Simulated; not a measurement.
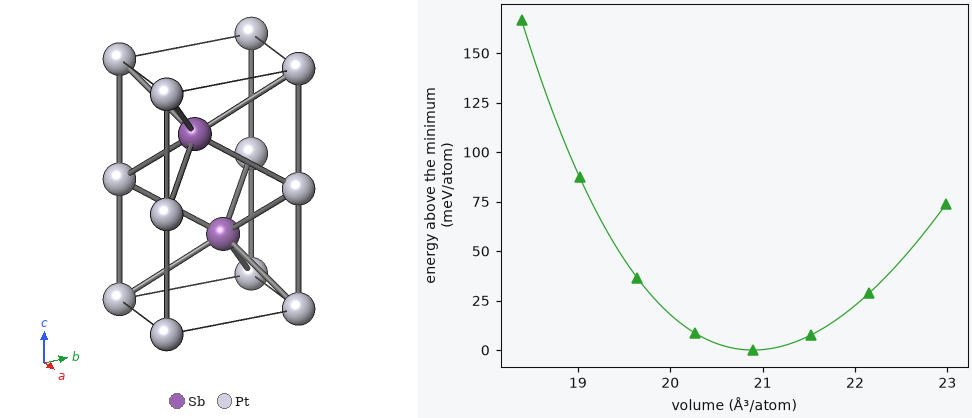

The picture above shows the energy above the minimum against volume for SbPt, space group P6_3/mmc (No. 194). The conventional cell is drawn beside the plot.

Starting cell:
```
CELL_PARAMETERS angstrom
4.18204 0.00000 0.00000
-2.09102 3.62175 0.00000
0.00000 0.00000 5.51936
ATOMIC_POSITIONS crystal
Sb 0.33333 0.66667 0.25000
Sb 0.66667 0.33333 0.75000
Pt 0.00000 0.00000 0.00000
Pt 0.00000 0.00000 0.50000
```

Method: third-order Birch-Murnaghan fit to density functional energies at scaled volumes of the given relaxed cell, shape and atoms relaxed at each volume; energies count from the fitted minimum; plane waves with PAW datasets, Γ-centred k mesh. Level: r2SCAN, no spin polarisation.

wave cutoff 500 eV; k mesh 12×12×8; occupations Gaussian; smearing width 0.1 eV.

From this curve and the settings, what does the calculation give for the pressure at the same points?

The pressure falls from 24.19 GPa at volume 18.392 Å³/atom to −10.22 GPa at 22.989 Å³/atom, and changes sign near 20.90 Å³/atom.

```json
{"volume (Å³/atom)": "18.392", "pressure (GPa)": "24.19"}
{"volume (Å³/atom)": "19.019", "pressure (GPa)": "16.43"}
{"volume (Å³/atom)": "19.645", "pressure (GPa)": "9.91"}
{"volume (Å³/atom)": "20.272", "pressure (GPa)": "4.50"}
{"volume (Å³/atom)": "20.899", "pressure (GPa)": "0.00"}
{"volume (Å³/atom)": "21.526", "pressure (GPa)": "-3.76"}
{"volume (Å³/atom)": "22.153", "pressure (GPa)": "-6.88"}
{"volume (Å³/atom)": "22.989", "pressure (GPa)": "-10.22"}
```

Wall time of the runs with 4 atoms in the input, where recorded: r2SCAN fixed-volume relaxation (7 runs), 51 to 74 s each on one thread of Intel Xeon 6975P-C (Granite Rapids); r2SCAN cell relaxation, 2.7 min on one thread of Arm Neoverse V2. Launch command: `dft run input.yaml --threads 1 --pin off --max-ram 2560MiB --backend cpu --events-out ev --progress --plain --runs-dir out`. The times give a sense of scale, and aren't a controlled comparison. The hosts were shared, and the program was a development build.
